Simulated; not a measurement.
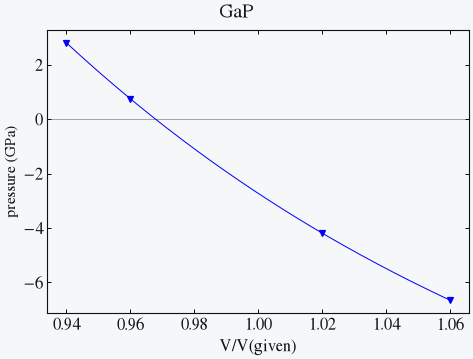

Computed with an electronic-structure code: periodic Kohn-Sham DFT of a crystal at fixed atoms, scaled to the stated factor times the given cell; pressure positive in compression. Level: LDA.

| setting | value |
| --- | --- |
| method | all-electron PAW |
| relativity | scalar |
| k mesh | 10×10×10 |
| occupations | Fermi–Dirac |
| smearing width | 0.05 eV |
| nucleus | Gaussian |

Cell as given: a = 3.854 Å, b = 3.854 Å, c = 3.854 Å, α = 60.00°, β = 60.00°, γ = 60.00°; 2 atoms.

Figure. Pressure against V/V(given) for GaP, space group F-43m (No. 216).

V(given) is 20.24 Å³/atom.

The pressure falls from 2.809 GPa at V/V(given) 0.94 to −6.657 GPa at 1.06, and changes sign near 0.97.

Cost: 4 timed runs behind this (inputs of 2 atoms) took 6 to 6.1 s of wall time each, on one thread of Arm Neoverse V2. The hosts were shared, and the program was a development build.
